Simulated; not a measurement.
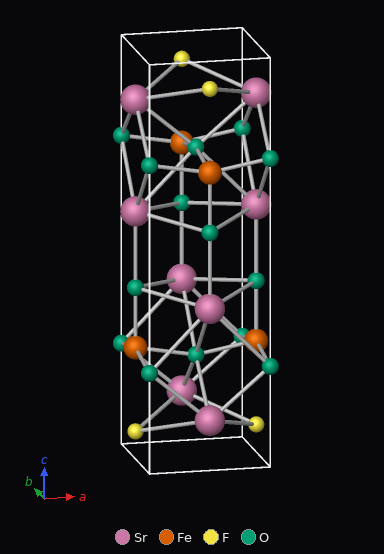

Crystal structure, ball-and-stick style, seen slightly off an axis. The frame is the conventional unit cell; atoms at its boundary are shown with their periodic copies.

Lattice: a = 3.84 Å, b = 3.84 Å, c = 13.09 Å, α = 90.00°, β = 90.00°, γ = 90.00°.

A stick is drawn for F–Sr up to 3.12 Å, Fe–O up to 2.46 Å, O–Sr up to 3.17 Å (cut-off distances).

**What is the chemical formula?**

Sr₂FeO₃F. The cell holds 4 Sr, 2 Fe, 6 O, 2 F, counting shared atoms by their share.

**What space-group symmetry does the structure have?**

P4/nmm (No. 129).

**What kind of network do the bonds form?**

With all bonds counted the structure is a three-dimensional framework. Leaving out the bonds to Sr, what remains is FeO3 layers parallel to (001).

Provenance: a measured structure from the Crystallography Open Database, scaled to 98.2 % of the listed volume; not relaxed. A calculation with the program used it as input.

At this level of theory the cell isn't at rest (force components up to 0.8 eV/Å), so its distances can differ from those at equilibrium, the more so the softer the solid.

Run time: the run behind this (14 atoms in its input) took 71 s of wall time on one thread (processor not recorded). The program was a development build.
